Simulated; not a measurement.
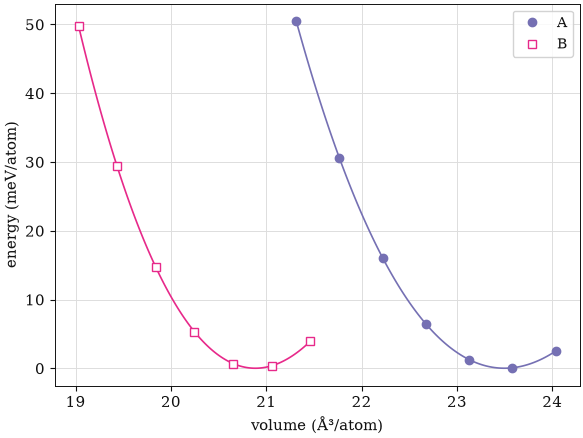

The figure compares two calculations of the energy against volume, each curve from its own zero. The first is for AlAs, space group F-43m (No. 216).

The cell holds 2 atoms.

How it was computed, with an electronic-structure code: plane-wave DFT, no spin polarisation; energies at scaled volumes of the given cell, shape and fractions fixed, counted from the fit's minimum, third-order Birch-Murnaghan fit. Level: PBE.

k mesh 8×8×8; occupations Fermi–Dirac; smearing width 0.05 eV; potentials built-in PAW; wave cutoff 420 eV; density cutoff 1680 eV.

In the second, As is replaced by P on all its sites, which gives AlP in the same structure.

Which of A and B is the second calculation, and what did the change do?

Answer. B. The equilibrium volume falls from 23.50 to 20.89 Å³/atom (−11 %) and the bulk modulus rises from 67.3 to 82.7 GPa (+23 %).

V0 and the bulk modulus come from third-order Birch–Murnaghan fits.

Cost: of two timed runs behind this (PBE equation of state; inputs of 2 atoms), the shorter took 6.1 s of wall time and the longer 9.4 s, on one thread of Intel Xeon at 2.3 GHz. The hosts were shared with other jobs. The program was a development build.
